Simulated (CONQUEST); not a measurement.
## Energy of TiO$_{2}$ along an even scaling of the cell

System: TiO$_{2}$ (P4₂/mnm, 6 atoms in the cell).
Method: Kohn-Sham DFT of a periodic cell, LDA, PseudoDojo NC LDA, no spin polarisation (CONQUEST 1.3).

The 7 runs differ only in the geometry, by an even scaling of the cell at fixed fractional positions. The structure derives from a Materials Project entry.

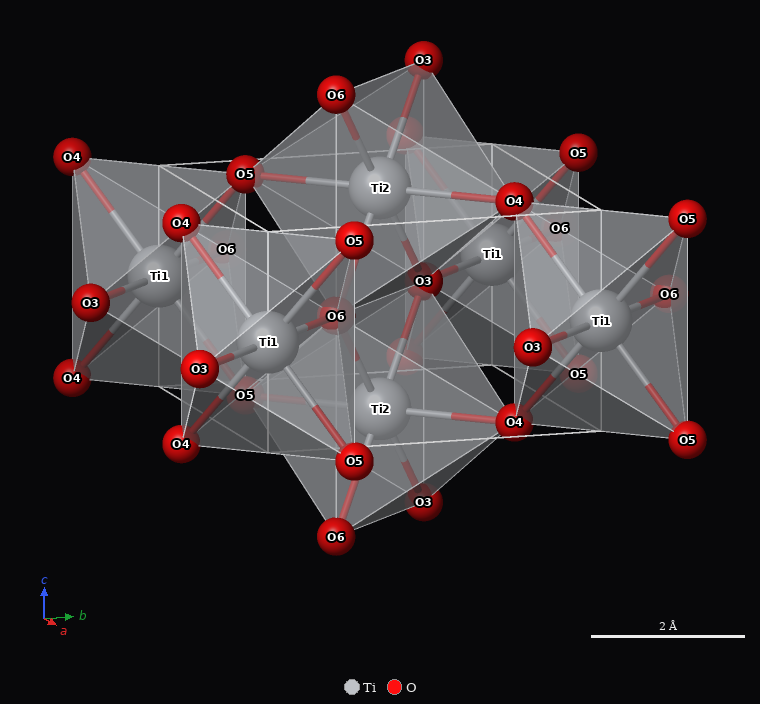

Figure 1. The structure of run 4 (polyhedral view of the cell of the calculation, set on other vectors, seen slightly off an axis; polyhedra are completed across the faces of the cell; atoms are numbered from 1 in the order of the input).

**Input of run 4**
```
IO.Title TiO2
IO.Coordinates coords.dat
IO.FractionalAtomicCoords T
IO.Iprint 2
IO.Iprint_init 1
General.NumberOfSpecies 2
General.PseudopotentialType hamann
AtomMove.TypeOfRun static
AtomMove.FullStress T
Grid.PointsAlongX 32
Grid.PointsAlongY 48
Grid.PointsAlongZ 48
DM.SolutionMethod diagon
Diag.MPMesh T
Diag.GammaCentred T
Diag.MPMeshX 9
Diag.MPMeshY 6
Diag.MPMeshZ 6
Diag.kT 0.00183747
minE.SCTolerance 1e-6
SC.MaxIters 100
IO.AtomChargeOutput T
%block ChemicalSpeciesLabel
1 47.880 Ti
2 16.000 O
%endblock
```

Command:
```bash
OMP_NUM_THREADS=1 Conquest
```

Lattice vectors (Å) and fractional positions of run 4:
```
   2.959214    0.000000    0.000000
   0.000000    4.599837    0.000000
   0.000000    0.000000    4.599837
Ti  0.500000  0.000000  0.000000
Ti  0.000000  0.500000  0.500000
O   0.500000  0.304321  0.695679
O   0.000000  0.804321  0.804321
O   0.000000  0.195679  0.195679
O   0.500000  0.695679  0.304321
```

Run 2 has the same physical settings and fractional positions; its lattice vectors (Å) are:
```
   2.919219    0.000000    0.000000
   0.000000    4.537670    0.000000
   0.000000    0.000000    4.537670
```

**Results, with one run withheld**

| run | volume per atom (Å³) | free energy per atom, from the lowest run given (meV) | pressure (GPa) | gap on the mesh (eV) |
| --- | --- | --- | --- | --- |
| 1 | 9.809 | 10.40 | 10.15 | 1.80 |
| 2 | 10.018 | ? | ? | ? |
| 3 | 10.227 | 0.00 | −1.37 | 1.71 |
| 4 | 10.435 | 5.41 | −6.64 | 1.66 |
| 5 | 10.644 | 17.12 | −11.19 | 1.62 |
| 6 | 10.853 | 34.33 | −15.06 | 1.57 |
| 7 | 11.062 | 56.33 | −18.38 | 1.53 |

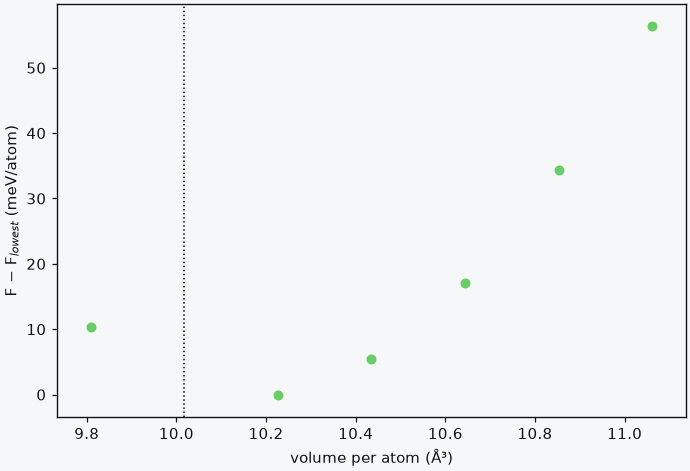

Figure 2. Free energy per atom of the runs given; the dotted line marks run 2.

What should run 2 give?

A cubic polynomial in V^(−2/3) (the Birch–Murnaghan form), fitted to the 6 runs given, misses them by at most 0.05 meV per atom. With x = V^(−2/3) − 0.20866 Å⁻², it reads F = 8.0413 − 3733.2 x + 4.106e+05 x² + 5.4834e+05 x³ (meV per atom). At run 2 it gives 1.32 meV per atom, and the run itself gives 1.38. The slope of the fit gives a pressure −dF/dV of 3.89 GPa there, and the run prints 3.65 GPa. The two needn't agree exactly: the fit is approximate, and the printed stress is taken on a finite basis. The fit has its minimum at 10.161 Å³ per atom, where V d²F/dV² gives 266 GPa. Cell shape and fractional positions are held, so this is the stiffness under even scaling; the relaxed bulk modulus wasn't computed. The gap on the mesh goes, without turning, from 1.80 eV in run 1 to 1.53 eV in run 7; run 2 has 1.76 eV. These are gaps of this functional on this mesh, which can miss the band edges; they aren't the measured gap.

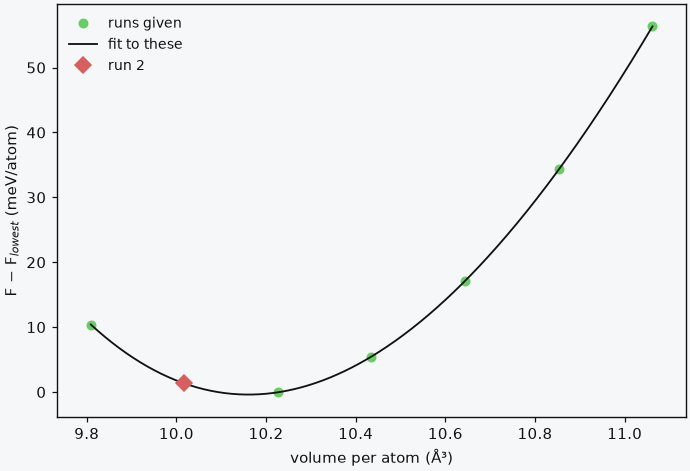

Figure 3. The fit and the withheld run.

**Some lines of the output (run 2)**
```
[...]
      Using Fermi-Dirac smearing
          DFT Total Energy                 :      -184.350504913123984 Ha
          Free Energy (E-TS)               :      -185.393556319029216 Ha
          DFT Total Energy                 :      -181.794680943286153 Ha
          DFT Total Energy                 :      -184.912108338043794 Ha
          DFT Total Energy                 :      -185.010467977943136 Ha
          DFT Total Energy                 :      -185.039809367169084 Ha
          DFT Total Energy                 :      -185.040022613563167 Ha
          DFT Total Energy                 :      -185.040229504291318 Ha
          DFT Total Energy                 :      -185.040248012674851 Ha
          DFT Total Energy                 :      -185.040248056882660 Ha
      |* DFT total energy        =      -185.040248056882660 Ha
    force: Average pressure:      3.65228113 GPa
```

Notes: With a small basis of atomic orbitals these values can differ much from converged plane-wave results.

Time and hardware: 7 timed runs behind this (LDA equation of state) took 5.2 to 6.1 min of wall time each (median 5.4 min), on one thread of Intel Xeon Platinum 8223CL (Skylake/Cascade Lake). The hosts were shared with other jobs, which can slow a run.
